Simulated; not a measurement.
# AlAs: single-point calculation

System: AlAs (F-43m, 2 atoms in the cell).
Method: DFT, PBEsol, plane waves, PAW, no spin polarisation.

The structure derives from an entry of the Crystallography Open Database.

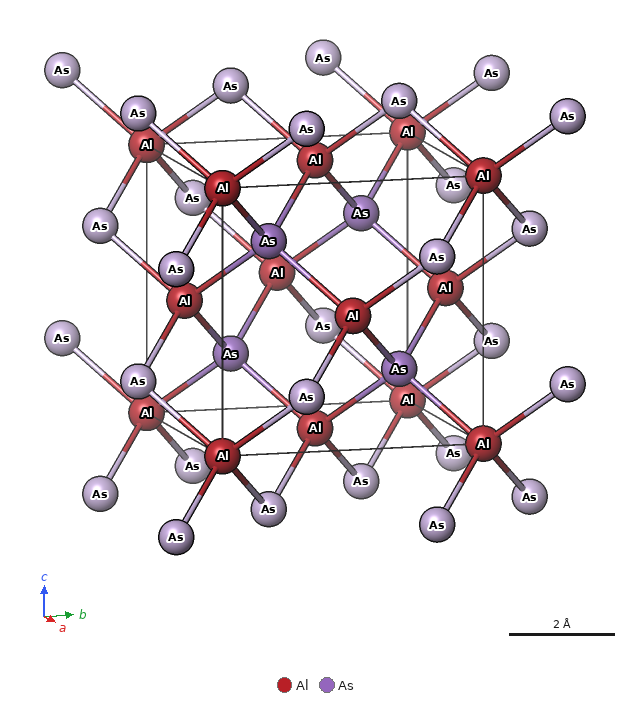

Fig. 1: The structure (ball-and-stick view of the cell 4 times as large as that of the calculation, set on its symmetry axes, seen slightly off an axis; neighbours outside the cell are drawn fainter). Near neighbours in the crystal (not all of them lie inside the picture): Al has 4 As at 2.26 Å; As has 4 Al at 2.26 Å.

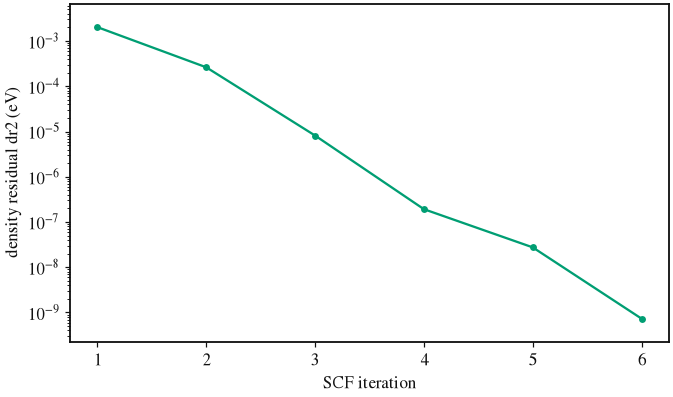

Fig. 2: Convergence of the self-consistent field: density residual dr2 against the SCF iteration. The residual falls at every step.

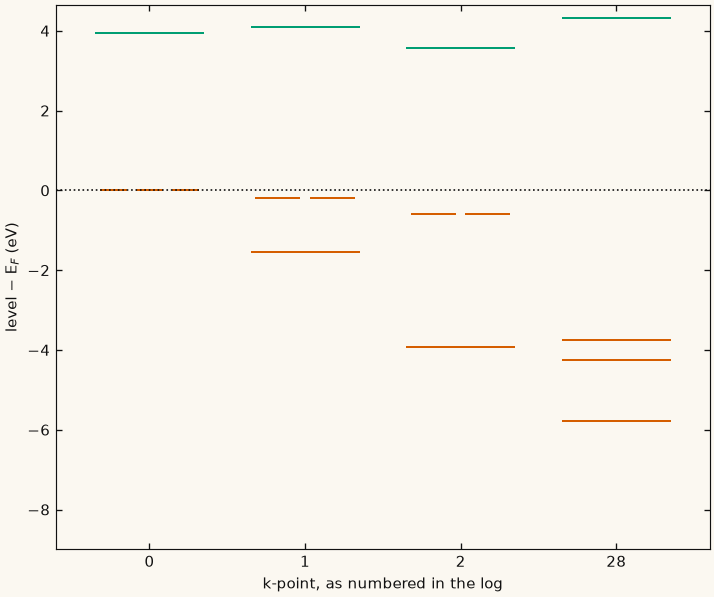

Fig. 3: Kohn–Sham levels near the Fermi level (dotted) at the few k-points that the log prints; levels within 0.02 eV of each other stand side by side. Among these points the highest filled and lowest empty levels are 3.57 eV apart; the gap on the full mesh, 0.82 eV, has an edge at a point that isn't printed.

These pictures come from the run below.

**The input**
```yaml
crystal:
  lattice:
    - [0.0, 2.6119405933, 2.6119405933]
    - [2.6119405933, 0.0, 2.6119405933]
    - [2.6119405933, 2.6119405933, 0.0]
  atoms:
    - { symbol: Al, position: [0.0, 0.0, 0.0] }
    - { symbol: As, position: [0.75, 0.75, 0.75] }
basis:
  ecutwfc: 420
  xc_grid: 3
kpoints:
  mp_grid: { grid: [8, 8, 8] }
hamiltonian:
  xc: pbesol
scf:
  occupations: { method: fixed }
output:
  forces: true
  eigenvalues: true
  stress: true
```

Launch command:
```bash
dft run input.yaml --threads 1 --pin off --max-ram 3072MiB --backend cpu --events-out ev --progress --plain --runs-dir out
```

**What the program printed**
```
Engine: dft, x86_64-unknown-linux-gnu
Pseudopotentials: kind: paw
Pseudopotential: Al, paw, valence charge 3, recommended cutoff 420 eV (normal), Al.paw
Pseudopotential: As, paw, valence charge 15, recommended cutoff 420 eV (normal), As.paw
Functional definition: PBEsol
  exchange = pbesol_x
  correlation = pbesol_c
Crystal: 2 atoms, lattice volume = 35.639 Å³
Basis set: ecut = 420 eV, 725 PW (Γ), exchange–correlation on 75×75×75 points (27 copies of the dense FFT grid, shifted against one another)
Bands: 13, of which v1, the nominal top of the filled ones, is band 9 counted from 1 (8 counted from 0)
Symmetry: 24 space group operations
Space group: F-43m (ITA 216), of the structure as read, at distance tolerance 3.3e-5 Å
k-points: 29 of 512 (time reversal used)
Non-local potential: Al, projectors of the file, l = 0: 2, l = 1: 2, l = 2: 1
Non-local potential: As, projectors of the file, l = 0: 2, l = 1: 2, l = 2: 3, l = 3: 1
PAW form: soft (Blöchl's): semilocal exchange-correlation on the pseudo side does not see the compensation charge
PAW frozen core: Al, regenerated for the run's functional, and the local potential with it (the file was generated under x = pbe(κ = 0.804, μ = 0.2195149727645171), c = pbe(β = 0.06672455060314922))
PAW frozen core: As, regenerated for the run's functional, and the local potential with it (the file was generated under x = pbe(κ = 0.804, μ = 0.2195149727645171), c = pbe(β = 0.06672455060314922))
PAW one-centre angular grid: Al, 110 points (default); XC on 64 Gauss nodes
PAW one-centre angular grid: As, 590 points (default); XC on 64 Gauss nodes
Initial density: superposition of atomic densities (neutral atoms: chi_scale 0, normalization atom), corrected by the library's trained network
Initial wavefunctions: pseudopotential atomic-orbital guess
Functional: x = pbesol(κ = 0.804, μ = 0.12345679012345678), c = pbesol(β = 0.046)
SCF iter   1: F=—  HF=-5337.681325 eV  |F-HF|=—  |Δ(HF+E_count)|=         —  Δρ=2.21e-3  dr2=2.03e-3  ethr=1.77e-3  ⟨swp⟩=4.7  Hψ=1970  notcnv=0  defer=50
preconditioner: auto → none  [insulator: Δε(μ)=0.801 eV  Ē_g=11.201 eV  n_scr=14 (ndim 8)  ℏωp=17.6 eV  f_vac=0.000  ε∞_Penn≈3.5]
SCF iter   2: F=—  HF=-5337.680518 eV  |F-HF|=—  |Δ(HF+E_count)|=   8.06e-4  Δρ=1.01e-3  dr2=2.63e-4  ethr=1.13e-5  ⟨swp⟩=3.0  Hψ=935  notcnv=0  defer=52
SCF iter   3: F=—  HF=-5337.680538 eV  |F-HF|=—  |Δ(HF+E_count)|=   1.97e-5  Δρ=2.25e-4  dr2=8.15e-6  ethr=1.46e-6  ⟨swp⟩=2.9  Hψ=555  notcnv=0  defer=52
SCF iter   4: F=—  HF=-5337.680543 eV  |F-HF|=—  |Δ(HF+E_count)|=   5.40e-6  Δρ=3.66e-5  dr2=1.92e-7  ethr=4.53e-8  ⟨swp⟩=2.3  Hψ=612  notcnv=0  defer=7
iter 5 did not close the SCF: its close was put off for the readings that it lacked (scf_convergence_deferred on its scf_iter line)
SCF iter   5: F=-5337.680543 eV  HF=-5337.680543 eV  |F-HF|=4.11e-8  |Δ(HF+E_count)|=   1.43e-7  Δρ=1.06e-5  dr2=2.75e-8  ethr=1.07e-9  ⟨swp⟩=2.0  Hψ=638  notcnv=0  defer=6
SCF iter   6: F=-5337.680543 eV  HF=-5337.680543 eV  |F-HF|=4.80e-10  |Δ(HF+E_count)|=   1.09e-8  Δρ=1.79e-6  dr2=7.30e-10  ethr=1.53e-10  ⟨swp⟩=4.0  Hψ=1883  notcnv=0
SCF 1 converged in 6 iterations: F = -5337.680543 eV  dr2 = 7.30e-10
  greatest PAW one-centre occupation: 0.999 electrons in one spin orbital (limit 2), on the As atom at site 1 (counted from 0), in its partial waves of l = 2
SCF converged after 6 iterations
Free energy (F): -5337.680543 eV
Harris-Foulkes:  -5337.680543 eV  (|F-HF|=4.80e-10)
Internal energy: -5337.680543 eV  (E = F + TS)
E sigma→0 (E₀):  -5337.680543 eV
Fermi energy:    9.237399 eV
--- Per-component energies (eV) ---
  E_band       = -221.420269
  E_kinetic    = 134.985914
  E_local      = -1923.703891  (includes V_loc(G=0)·N_el)
  E_nonlocal   = -656.671165
  E_hartree    = 1054.939476
  E_xc         = -121.814321
  E_vxc        = -113.206235  (∫ρ·V_xc dr)
  E_paw        = -2248.259965  (= ΣΔE_a)
  E_vpaw       = 227.295456  (= ΣTr[D̂ρ^β])
  E_aug_tail   = 0.000005  (compensation charges beyond the density's cutoff)
  E_ewald      = -1578.142164
  E_core_change = 0.985568  (= ΣΔE_core)
  E_smearing   = -0.000000  (= −TS)
  E_closure    = -0.000000  (closes the sum)
  Σ components = -5337.680543   (vs F -5337.680543, Δ=0.00e0)
--- Forces (eV/Å), atoms counted from 1 ---
  atom   1  Al    -0.00000000     0.00000000     0.00000000
  atom   2  As     0.00000000     0.00000000    -0.00000000
  max |Σ_I F_I| component: 1.62e-16 eV/Å
--- Stress (GPa, compression-positive) ---
       30.000118       0.000000       0.000000
        0.000000      30.000118       0.000000
       -0.000000       0.000000      30.000118
  P = ⅓ Tr σ = 30.0001 GPa (300.001 kbar)
--- Band table (eV; the first three rows and the last of 29) ---
  k-point 0: bands = ["-25.2602", "-25.2602", "-25.2602", "-25.2372", "-25.2372", "-4.2026", "9.2374", "9.2374", "9.2374", "13.1896", "13.9438", "13.9438", "13.9438"]
  k-point 1: bands = ["-25.2601", "-25.2598", "-25.2598", "-25.2372", "-25.2372", "-3.9985", "7.7000", "9.0366", "9.0366", "13.3368", "14.2939", "14.2939", "15.0053"]
  k-point 2: bands = ["-25.2598", "-25.2589", "-25.2589", "-25.2370", "-25.2370", "-3.4192", "5.3098", "8.6510", "8.6510", "12.8114", "14.5662", "14.5662", "17.1368"]
  k-point 28: bands = ["-25.2593", "-25.2582", "-25.2548", "-25.2380", "-25.2357", "-1.2776", "3.4458", "4.9911", "5.4833", "13.5472", "15.5262", "15.7462", "16.0825"]
```

**Key numbers**

```json
{"quantity": "outcome", "value": "converged"}
{"quantity": "space group (tolerance 0.01 Å)", "value": "F-43m (216)"}
{"quantity": "electrons treated", "value": "18"}
{"quantity": "free energy", "value": "−5337.6805 eV"}
{"quantity": "Fermi energy", "value": "9.237 eV"}
{"quantity": "gap on the k-point mesh", "value": "0.82 eV"}
{"quantity": "pressure", "value": "30.00 GPa"}
{"quantity": "largest force (length of the vector)", "value": "under 0.001 eV/Å"}
{"quantity": "hardware", "value": "1 thread of Intel Xeon @ 2.90GHz (Ice Lake), 64 GiB of memory available, shared host"}
{"quantity": "wall time", "value": "1.9 s"}
{"quantity": "peak memory", "value": "0.36 GiB"}
```

Settings chosen away from the usual ones: basis.xc_grid set to 3. The cell is under a pressure of 30 GPa at this level, so it is not at its equilibrium volume.
